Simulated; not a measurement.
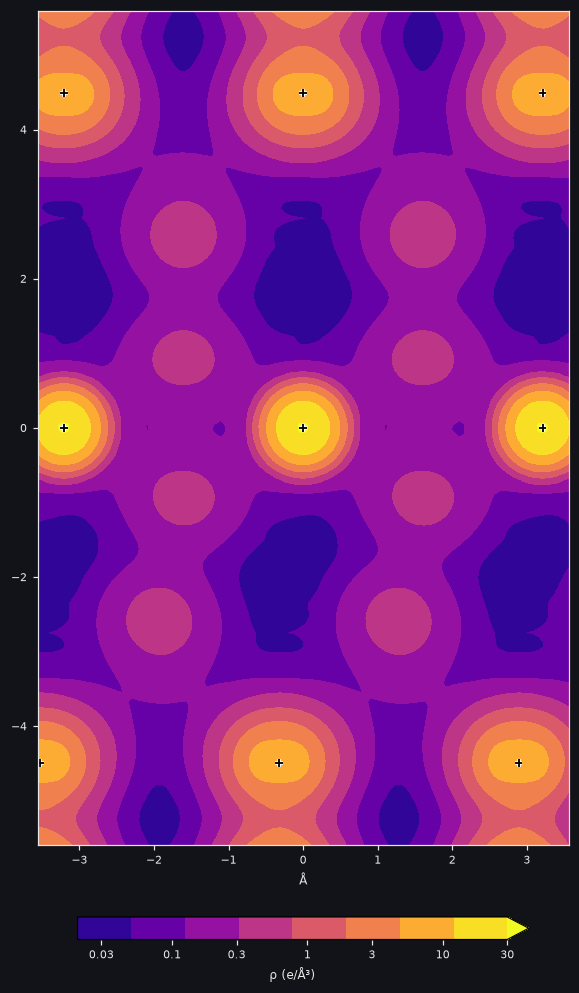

The valence electron density on a plane through atoms (crosses mark nuclei in the plane).

Level of theory: DFT PBEsol, scalar-relativistic, plane waves, PAW.

Candidates:
A. Ta₂O₅, a = 3.84 Å, b = 13.01 Å, c = 3.86 Å, α = 90.00°, β = 90.00°, γ = 89.92°. Space group P2/m; a cell that goes back to a database of computed crystals (as listed there, or changed since), not necessarily the ambient phase.
B. MgO₂, a = 3.21 Å, b = 3.21 Å, c = 10.49 Å, α = 89.12°, β = 88.25°, γ = 60.00°. Space group P-1; a cell that goes back to a database of computed crystals (as listed there, or changed since), not necessarily the ambient phase; not relaxed (largest force 1.0 eV/Å); computed pressure about −5 GPa in this cell.

**Which candidate gave the map?**

Candidate B: MgO₂ on the (010) plane of the conventional cell, which holds Mg and O.

Of two timed runs behind this (inputs of 7 to 9 atoms), the shorter needed 9.7 s of wall time and the longer 2.4 min, on 2 to 4 threads of Intel Xeon at 2.5 GHz (Skylake/Cascade Lake) or virtual AMD Turin (Zen 5). The hosts were shared, so the times are rough. The program was a development build.
